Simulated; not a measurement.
## Geometry relaxation of Al8In16CN23 (part 1 of 3)

- system: Al8In16CN23 (defect cell, 48 atoms in the cell)
- method: DFT PBE, scalar-relativistic, plane waves, PAW, spin-polarised

The structure derives from a Materials Project entry.

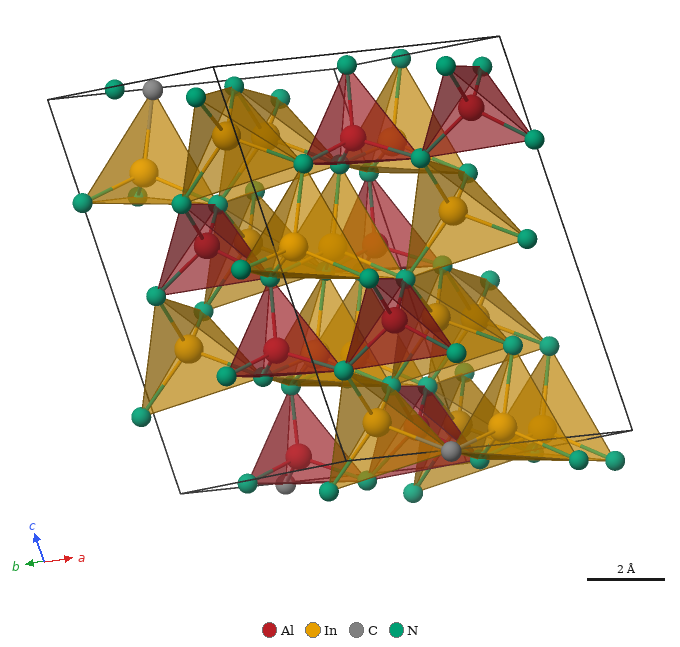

Fig. 1: The starting structure (polyhedral view of the cell of the calculation, seen at an oblique angle; polyhedra are completed across the faces of the cell). An atom can appear more than once, as a periodic image.

Key numbers

- outcome: converged
- electrons treated: 351
- free energy: −102962.5639 eV
- Fermi energy: 8.830 eV
- net moment of the cell: 1.00 μB
- integrated absolute moment: 1.09 μB
- final volume: 671.14 Å³
- largest force (length of the vector) at the end: 0.051 eV/Å
- hardware: 4 threads of Arm Neoverse N1, 98 GiB of memory available, shared host
- wall time: 6.9 min (CPU time 27 min)
- peak memory: 4.2 GiB

Input
```yaml
crystal:
  lattice:
    - [5.148102, 2.962873, 5.500038]
    - [5.148102, -2.962873, -5.500038]
    - [-5.148102, 8.888619, -5.500038]
  atoms:
    - { symbol: Al, position: [0.826683, 0.005391, 0.832074] }
    - { symbol: Al, position: [0.076683, 0.505391, 0.582074] }
    - { symbol: Al, position: [0.326683, 0.005391, 0.332074] }
    - { symbol: Al, position: [0.576683, 0.505391, 0.082074] }
    - { symbol: Al, position: [0.542926, 0.255391, 0.798317] }
    - { symbol: Al, position: [0.042926, 0.255391, 0.298317] }
    - { symbol: Al, position: [0.792926, 0.755391, 0.548317] }
    - { symbol: Al, position: [0.294363257, 0.7541426042, 0.0508153393], spin: 0.5 }
    - { symbol: In, position: [0.745415, 0.168294, 0.589999] }
    - { symbol: In, position: [0.495414, 0.668293, 0.839999] }
    - { symbol: In, position: [0.2493366947, 0.1692326035, 0.092046706], spin: 0.5 }
    - { symbol: In, position: [0.995414, 0.668293, 0.339999] }
    - { symbol: In, position: [0.171707, 0.344586, 0.839999] }
    - { symbol: In, position: [0.421707, 0.844586, 0.589999] }
    - { symbol: In, position: [0.671707, 0.344586, 0.339999] }
    - { symbol: In, position: [0.921707, 0.844586, 0.089999] }
    - { symbol: In, position: [0.873148, 0.594586, 0.79144] }
    - { symbol: In, position: [0.123147, 0.094585, 0.54144] }
    - { symbol: In, position: [0.373148, 0.594586, 0.29144] }
    - { symbol: In, position: [0.6240055944, 0.0968714227, 0.0450838697], spin: 0.5 }
    - { symbol: In, position: [0.1957991839, 0.9225558478, 0.7922727553], spin: 0.5 }
    - { symbol: In, position: [0.446855, 0.418293, 0.54144] }
    - { symbol: In, position: [0.696855, 0.918293, 0.29144] }
    - { symbol: In, position: [0.946855, 0.418293, 0.04144] }
    - { symbol: C, position: [0.3365685827, 0.9512270089, 0.9939952871], spin: 0.5 }
    - { symbol: "N", position: [0.588342, 0.458089, 0.744617] }
    - { symbol: "N", position: [0.838342, 0.958089, 0.494617] }
    - { symbol: "N", position: [0.088342, 0.458089, 0.244617] }
    - { symbol: "N", position: [0.0323061851, 0.6546092908, 0.9947495486] }
    - { symbol: "N", position: [0.286527, 0.156274, 0.744617] }
    - { symbol: "N", position: [0.536527, 0.656274, 0.494617] }
    - { symbol: "N", position: [0.786527, 0.156274, 0.244617] }
    - { symbol: "N", position: [0.979475, 0.406274, 0.687565] }
    - { symbol: "N", position: [0.729475, 0.906274, 0.937565] }
    - { symbol: "N", position: [0.479475, 0.406274, 0.187565] }
    - { symbol: "N", position: [0.229475, 0.906274, 0.437565] }
    - { symbol: "N", position: [0.031289, 0.208088, 0.937565] }
    - { symbol: "N", position: [0.28129, 0.708089, 0.687565] }
    - { symbol: "N", position: [0.53129, 0.208089, 0.437565] }
    - { symbol: "N", position: [0.78129, 0.708088, 0.187565] }
    - { symbol: "N", position: [0.649995, 0.331367, 0.981362] }
    - { symbol: "N", position: [0.149995, 0.331367, 0.481362] }
    - { symbol: "N", position: [0.899995, 0.831367, 0.731362] }
    - { symbol: "N", position: [0.3938973341, 0.8302663756, 0.2289332089] }
    - { symbol: "N", position: [0.643638, 0.081367, 0.725005] }
    - { symbol: "N", position: [0.3930606471, 0.5783590708, 0.9678712859] }
    - { symbol: "N", position: [0.143638, 0.081367, 0.225005] }
    - { symbol: "N", position: [0.893638, 0.581367, 0.475005] }
magnetization:
  spin_polarized: true
basis:
  ecutwfc: 420
  fft_grid_basis: typed
kpoints:
  mp_grid: { grid: [2, 2, 2] }
hamiltonian:
  xc: pbe
  pseudopotentials: { kind: paw }
scf:
  occupations: { method: gaussian, width: 0.05 }
output:
  forces: true
  stress: false
  eigenvalues: false
  bader: false
  write_density: false
  volumetric_format: npy
  populations: true
relax:
  adjacent_minimum: "off"
  max_steps: 30
  f_tol: 0.05
```

Launch command:
```bash
dft run input.yaml --threads 4 --pin off --max-ram 10240MiB --backend cpu --events-out ev --progress --plain --runs-dir out
```

What the program printed
```
settings of this run that can trade accuracy for cost: output.eigenvalues: false. Do not mix this run's numbers with those of runs without the same settings; the input reference describes each key
Engine: dft, aarch64-unknown-linux-gnu
Pseudopotentials: kind: paw
Pseudopotential: Al, paw, valence charge 3, recommended cutoff 420 eV (normal), Al.paw
Pseudopotential: In, paw, valence charge 13, recommended cutoff 420 eV (normal), In.paw
Pseudopotential: C, paw, valence charge 4, recommended cutoff 420 eV (normal), C.paw
Pseudopotential: N, paw, valence charge 5, recommended cutoff 420 eV (normal), N.paw
Functional definition: PBE
  parameter kappa = 0.804
  parameter beta = 0.06672455060314922
  exchange = pbe_x(kappa = kappa, mu = beta*pi^2/3)
  correlation = pbe_c(beta = beta)
Crystal: 48 atoms, lattice volume = 671.144 Å³
Basis set: ecut = 420 eV, 13103 PW (Γ), exchange–correlation on 120×120×160 points (8 copies of the dense FFT grid, shifted against one another)
Bands: 225, of which v1, the nominal top of the filled ones, is band 176 counted from 1 (175 counted from 0)
Symmetry: 1 space group operations
Space group: P1 (ITA 1), of the structure as read, at distance tolerance 8.8e-5 Å
Magnetic group: BNS 1.1 (UNI 1), of the structure as read, at distance tolerance 8.8e-5 Å
k-points: 8
Non-local potential: Al, projectors of the file, l = 0: 2, l = 1: 2, l = 2: 1
Non-local potential: In, projectors of the file, l = 0: 2, l = 1: 2, l = 2: 2, l = 3: 2
Non-local potential: C, projectors of the file, l = 0: 2, l = 1: 2, l = 2: 1
Non-local potential: N, projectors of the file, l = 0: 2, l = 1: 2, l = 2: 1
PAW form: soft (Blöchl's): semilocal exchange-correlation on the pseudo side does not see the compensation charge
PAW one-centre angular grid: Al, 110 points (default); XC on 64 Gauss nodes
PAW one-centre angular grid: In, 590 points (default); XC on 64 Gauss nodes
PAW one-centre angular grid: C, 110 points (default); XC on 64 Gauss nodes
PAW one-centre angular grid: N, 110 points (default); XC on 64 Gauss nodes
Initial density: superposition of atomic densities (chi_scale 0.1, normalization cell, long waves kept (reshape's long-wave potential 0.24 eV rms))
Starting moments: Σ|m| = 2.5 μB on 5 of 48 sites
Initial wavefunctions: pseudopotential atomic-orbital guess
Functional: x = pbe(κ = 0.804, μ = 0.2195149727645171), c = pbe(β = 0.06672455060314922)
SCF iter   1: F=—  HF=-102981.485465 eV  |F-HF|=—  |Δ(HF+E_count)|=         —  Δρ=4.82e-2 (↑4.40e-2 ↓4.82e-2)  dr2=7.86e1  dr2_m=5.38e-1  M=0.063 μB ∫|m|=0.283 μB  β_m=0.30  ethr=3.10e-3  ⟨swp⟩=6.0  Hψ=13487  notcnv=0  defer=72
preconditioner: auto → Kerker (q_TF=auto, 2.449 Å⁻¹)  [metal: Δε(μ)=0.004 eV  Ē_g=14.839 eV  σ=0.050 eV  W_gap=0.04  n_scr=172 (ndim 8)  ℏωp=26.9 eV  f_vac=0.000  D(μ)=16.69/eV (n_scr^D=110)]
spin=Collinear: Kerker preconditioning applied to the charge; magnetization (m = ρ↑ − ρ↓) channel mixes plain (no charge-response kernel on spin).
SCF iter   2: F=—  HF=-102969.177929 eV  |F-HF|=—  |Δ(HF+E_count)|=    1.23e1  Δρ=2.96e-2 (↑2.65e-2 ↓2.96e-2)  dr2=3.05e1  dr2_m=2.62e-1  M=0.064 μB ∫|m|=0.224 μB  β_m=0.30  ethr=3.10e-3  ⟨swp⟩=2.0  Hψ=5384  notcnv=0  defer=712
SCF iter   3: F=—  HF=-102962.942355 eV  |F-HF|=—  |Δ(HF+E_count)|=    6.24e0  Δρ=1.48e-2 (↑1.35e-2 ↓1.48e-2)  dr2=4.22e0  dr2_m=1.14e-1  M=0.530 μB ∫|m|=0.546 μB  β_m=0.30  ethr=3.10e-3  ⟨swp⟩=3.6  Hψ=5846  notcnv=0  defer=712
SCF iter   4: F=—  HF=-102962.357609 eV  |F-HF|=—  |Δ(HF+E_count)|=   5.85e-1  Δρ=5.90e-3 (↑5.47e-3 ↓5.90e-3)  dr2=9.53e-1  dr2_m=5.73e-2  M=0.743 μB ∫|m|=0.752 μB  β_m=0.30  ethr=1.20e-3  ⟨swp⟩=2.2  Hψ=4238  notcnv=0  defer=701
SCF iter   5: F=—  HF=-102962.340566 eV  |F-HF|=—  |Δ(HF+E_count)|=   1.70e-2  Δρ=3.87e-3 (↑3.87e-3 ↓3.42e-3)  dr2=3.30e-1  dr2_m=3.22e-2  M=0.843 μB ∫|m|=0.853 μB  β_m=0.30  ethr=2.71e-4  ⟨swp⟩=2.0  Hψ=4150  notcnv=0  defer=701
SCF iter   6: F=—  HF=-102962.360789 eV  |F-HF|=—  |Δ(HF+E_count)|=   2.02e-2  Δρ=2.26e-3 (↑2.11e-3 ↓2.26e-3)  dr2=1.31e-1  dr2_m=1.85e-2  M=0.883 μB ∫|m|=0.899 μB  β_m=0.30  ethr=9.40e-5  ⟨swp⟩=2.0  Hψ=4150  notcnv=0  defer=701
SCF iter   7: F=—  HF=-102962.368002 eV  |F-HF|=—  |Δ(HF+E_count)|=   7.21e-3  Δρ=1.63e-3 (↑1.53e-3 ↓1.63e-3)  dr2=3.83e-2  dr2_m=1.28e-2  M=0.954 μB ∫|m|=0.976 μB  β_m=0.30  ethr=3.72e-5  ⟨swp⟩=2.0  Hψ=4098  notcnv=0  defer=701
SCF iter   8: F=—  HF=-102962.370453 eV  |F-HF|=—  |Δ(HF+E_count)|=   2.45e-3  Δρ=1.45e-3 (↑1.12e-3 ↓1.45e-3)  dr2=1.96e-2  dr2_m=8.56e-3  M=0.979 μB ∫|m|=1.010 μB  β_m=0.30  ethr=1.09e-5  ⟨swp⟩=1.4  Hψ=3615  notcnv=0  defer=701
SCF iter   9: F=—  HF=-102962.372673 eV  |F-HF|=—  |Δ(HF+E_count)|=   2.22e-3  Δρ=9.83e-4 (↑9.47e-4 ↓9.83e-4)  dr2=5.16e-3  dr2_m=5.36e-3  M=0.986 μB ∫|m|=1.026 μB  β_m=0.30  ethr=5.57e-6  ⟨swp⟩=2.0  Hψ=4701  notcnv=0  defer=701
Mixer restart at iter 9: flushing history
spin-set hold released at iteration 9 (site moments contracting): the magnetisation degrees of freedom join the quasi-Newton model from the next iteration; the mixer history was flushed
SCF iter  10: F=—  HF=-102962.374988 eV  |F-HF|=—  |Δ(HF+E_count)|=   2.32e-3  Δρ=8.62e-4 (↑7.23e-4 ↓8.62e-4)  dr2=3.99e-3  dr2_m=3.65e-3  M=0.992 μB ∫|m|=1.040 μB  β_m=0.65  ethr=1.47e-6  ⟨swp⟩=2.0  Hψ=4057  notcnv=0  defer=701
SCF iter  11: F=—  HF=-102962.380056 eV  |F-HF|=—  |Δ(HF+E_count)|=   5.07e-3  Δρ=4.65e-4 (↑2.23e-4 ↓4.65e-4)  dr2=2.25e-3  dr2_m=5.37e-4  M=0.998 μB ∫|m|=1.076 μB  β_m=0.82  ethr=1.14e-6  ⟨swp⟩=2.6  Hψ=5840  notcnv=0  defer=701
SCF iter  12: F=—  HF=-102962.380877 eV  |F-HF|=—  |Δ(HF+E_count)|=   8.21e-4  Δρ=2.63e-4 (↑1.20e-4 ↓2.63e-4)  dr2=1.77e-3  dr2_m=7.52e-5  M=0.999 μB ∫|m|=1.090 μB  β_m=0.88  ethr=6.40e-7  ⟨swp⟩=2.2  Hψ=5618  notcnv=0  defer=701
SCF iter  13: F=—  HF=-102962.380666 eV  |F-HF|=—  |Δ(HF+E_count)|=   2.11e-4  Δρ=5.33e-5 (↑4.94e-5 ↓5.33e-5)  dr2=2.59e-4  dr2_m=1.58e-6  M=0.999 μB ∫|m|=1.089 μB  β_m=0.92  ethr=5.03e-7  ⟨swp⟩=2.0  Hψ=5537  notcnv=0  defer=701
SCF iter  14: F=—  HF=-102962.380627 eV  |F-HF|=—  |Δ(HF+E_count)|=   3.92e-5  Δρ=6.02e-5 (↑3.17e-5 ↓6.02e-5)  dr2=9.67e-5  dr2_m=4.45e-6  M=0.999 μB ∫|m|=1.088 μB  β_m=0.96  ethr=7.37e-8  ⟨swp⟩=2.0  Hψ=4831  notcnv=0  defer=701
SCF iter  15: F=—  HF=-102962.380625 eV  |F-HF|=—  |Δ(HF+E_count)|=   1.63e-6  Δρ=3.57e-5 (↑1.65e-5 ↓3.57e-5)  dr2=3.00e-5  dr2_m=1.92e-6  M=0.999 μB ∫|m|=1.088 μB  β_m=0.98  ethr=1.78e-8  ⟨swp⟩=3.0  Hψ=8400  notcnv=0
SCF iter  16: F=—  HF=-102962.380626 eV  |F-HF|=—  |Δ(HF+E_count)|=   7.35e-7  Δρ=1.94e-5 (↑1.27e-5 ↓1.94e-5)  dr2=1.36e-5  dr2_m=3.59e-7  M=0.999 μB ∫|m|=1.088 μB  β_m=0.97  ethr=8.56e-9  ⟨swp⟩=3.0  Hψ=8276  notcnv=0
SCF iter  17: F=-102962.380621 eV  HF=-102962.380625 eV  |F-HF|=3.97e-6  |Δ(HF+E_count)|=   1.58e-6  Δρ=7.99e-6 (↑6.31e-6 ↓7.99e-6)  dr2=4.52e-6  dr2_m=2.78e-8  M=0.999 μB ∫|m|=1.088 μB  ethr=3.87e-9  ⟨swp⟩=3.0  Hψ=7712  notcnv=0
SCF 1 converged in 17 iterations: F = -102962.380621 eV  dr2 = 4.52e-6
  greatest PAW one-centre occupation: 0.984 electrons in one spin orbital (limit 2), on the In atom at site 9 (counted from 0), in its partial waves of l = 2
relax step   1: F+E_penalty+E_count = -102962.38062053 eV  Δ(F+E_penalty+E_count) = +0.000e0 eV  max|allowed force component| = 1.172e0 eV/Å  Δτ_max = 0.0000 Å  (17 SCF iters, dr2 threshold 6.25e-5 eV, accepted)
Initial density: handed on by an earlier stage of this run
Starting moments: Σ|m| = 2.5 μB on 5 of 48 sites; this step starts from the density that it was given
Initial wavefunctions: those handed on with the density
iter 1 solved again at ethr=1.69e-5 eV; its pass at ethr=3.10e-3 eV (dr2=5.94e-2 eV) is discarded
SCF iter   1: F=—  HF=-102962.537670 eV  |F-HF|=—  |Δ(HF+E_count)|=         —  Δρ=1.92e-3 (↑1.42e-3 ↓1.92e-3)  dr2=6.10e-2  dr2_m=2.04e-3  M=0.997 μB ∫|m|=1.090 μB  β_m=0.30  ethr=1.69e-5  ⟨swp⟩=2.0  Hψ=10150  notcnv=0  defer=701
preconditioner: auto → Kerker (q_TF=auto, 2.449 Å⁻¹)  [metal: Δε(μ)=0.026 eV  Ē_g=14.603 eV  σ=0.050 eV  W_gap=0.29  n_scr=172 (ndim 8)  ℏωp=26.9 eV  f_vac=0.000  D(μ)=7.49/eV (n_scr^D=32)]
spin=Collinear: Kerker preconditioning applied to the charge; magnetization (m = ρ↑ − ρ↓) channel mixes plain (no charge-response kernel on spin).
SCF iter   2: F=—  HF=-102962.529453 eV  |F-HF|=—  |Δ(HF+E_count)|=   8.22e-3  Δρ=1.32e-3 (↑9.82e-4 ↓1.32e-3)  dr2=3.03e-2  dr2_m=1.04e-3  M=0.997 μB ∫|m|=1.090 μB  β_m=0.61  ethr=1.69e-5  ⟨swp⟩=2.0  Hψ=2931  notcnv=0  defer=701
SCF iter   3: F=—  HF=-102962.522025 eV  |F-HF|=—  |Δ(HF+E_count)|=   7.43e-3  Δρ=2.76e-4 (↑2.45e-4 ↓2.76e-4)  dr2=2.97e-3  dr2_m=3.61e-5  M=0.998 μB ∫|m|=1.090 μB  β_m=0.67  ethr=8.63e-6  ⟨swp⟩=2.0  Hψ=5343  notcnv=0  defer=701
SCF iter   4: F=—  HF=-102962.521458 eV  |F-HF|=—  |Δ(HF+E_count)|=   5.66e-4  Δρ=1.05e-4 (↑9.26e-5 ↓1.05e-4)  dr2=5.58e-4  dr2_m=4.62e-6  M=0.998 μB ∫|m|=1.091 μB  β_m=0.81  ethr=8.45e-7  ⟨swp⟩=2.0  Hψ=4226  notcnv=0  defer=701
SCF iter   5: F=—  HF=-102962.521369 eV  |F-HF|=—  |Δ(HF+E_count)|=   8.92e-5  Δρ=5.32e-5 (↑4.12e-5 ↓5.32e-5)  dr2=1.11e-4  dr2_m=1.53e-6  M=0.998 μB ∫|m|=1.091 μB  β_m=0.83  ethr=1.59e-7  ⟨swp⟩=2.0  Hψ=4104  notcnv=0  defer=701
iter 6 did not close the SCF: its close was put off for a magnetic moment that had not settled (scf_convergence_deferred on its scf_iter line)
SCF iter   6: F=-102962.521339 eV  HF=-102962.521362 eV  |F-HF|=2.36e-5  |Δ(HF+E_count)|=   7.09e-6  Δρ=2.58e-5 (↑2.23e-5 ↓2.58e-5)  dr2=3.45e-5  dr2_m=3.11e-7  M=0.998 μB ∫|m|=1.091 μB  β_m=0.86  ethr=2.45e-8  ⟨swp⟩=2.0  Hψ=9185  notcnv=0
SCF iter   7: F=-102962.521353 eV  HF=-102962.521360 eV  |F-HF|=7.44e-6  |Δ(HF+E_count)|=   2.10e-6  Δρ=1.25e-5 (↑1.01e-5 ↓1.25e-5)  dr2=9.77e-6  dr2_m=8.44e-8  M=0.998 μB ∫|m|=1.091 μB  ethr=9.83e-9  ⟨swp⟩=1.0  Hψ=7725  notcnv=0
SCF 2 converged in 7 iterations: F = -102962.521353 eV  dr2 = 9.77e-6
relax step   2: F+E_penalty+E_count = -102962.52135267 eV  Δ(F+E_penalty+E_count) = -1.407e-1 eV  max|allowed force component| = 7.706e-1 eV/Å  Δτ_max = 0.0634 Å  (7 SCF iters, dr2 threshold 8.59e-5 eV, accepted)
```
